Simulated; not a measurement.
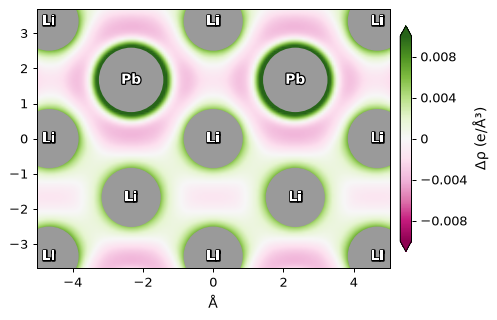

Li3Pb: difference of two self-consistent densities at the same geometry, ρ(LDA) − ρ(r2SCAN), on the (100) plane of the conventional cell. Grey discs cover the cores, where the PAW densities can't be compared. Cores are masked to 0.8 Å (Li) and 0.9 Å (Pb).

Space group I4/mmm. Spin-orbit coupling, left out here, splits and shifts the levels of such heavy elements, by tenths of an eV up to several eV. The cell comes from a database of computed structures, not from a measurement.

Both runs: unnamed code, scalar-relativistic, plane waves and PAW, cutoffs of 420 and 500 eV, same k-points and PAW files (made with PBE).

Question: How does the change of level move the electrons?

Answer: Against r2SCAN, and outside the masked cores, the largest gain lies at the edge of the masked core of Pb, and the largest loss, 0.004 e/Å³, lies 1.5 Å from a lead nucleus and 1.8 Å from a lithium one.
- Bader charges are Li +0.85 and Pb −2.54 e with r2SCAN and Li +0.80 and Pb −2.41 e with LDA. Among metals such charges hang on how the charge between the atoms is shared out.
- At this volume the pressure is 0 GPa with r2SCAN and −2 GPa with LDA.

Timing: of two timed runs behind this (inputs of 4 atoms), the shorter took 42 s of wall time and the longer 75 s, on one thread of Arm Neoverse N1. Launch command: `dft run input.yaml --threads 1 --pin off --max-ram 2560MiB --backend cpu --events-out ev --progress --plain --runs-dir out`. The hosts were shared, so the times are rough. The program was a development build.
